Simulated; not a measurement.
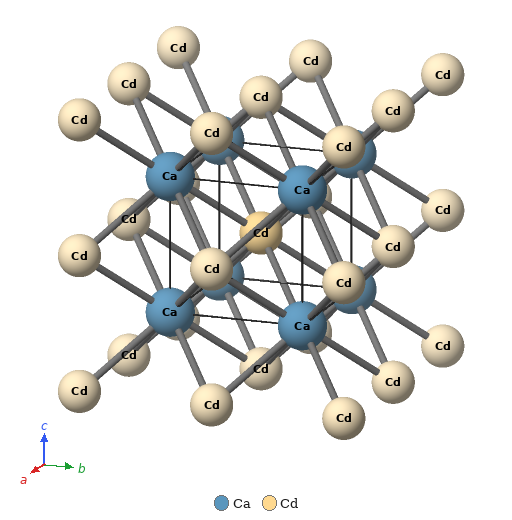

Structure drawing (ball-and-stick), viewed slightly off an axis. One conventional unit cell is framed, with atoms on its boundary repeated. Atoms of adjacent cells appear where they bond to atoms in the box, in fainter colours.

Sticks mark Ca–Cd up to 3.77 Å (cut-off distances).

Question: Work out the formula from the picture.

Answer: CaCd. The cell holds 1 Ca, 1 Cd, counting shared atoms by their share.

Question: Which of the Bravais lattices applies?

Answer: Primitive cubic.

Question: Determine the space group.

Answer: Pm-3m (No. 221), with Ca on 1a and Cd on 1b.

Question: How is Cd coordinated?

Answer: Each Cd has eight Ca in a cubic arrangement.

Question: To which atoms is each Ca bonded?

Answer: Each Ca has eight Cd in a cubic arrangement.

The structure was taken from a structure listed in the Materials Project. The cell was then strained or its atoms displaced on purpose. It was run through an electronic-structure code as a DFT input.

Timing: the PBE single point behind this (2 atoms in its input) needed 4.4 s of wall time on one thread (processor not recorded). The program was a development build.
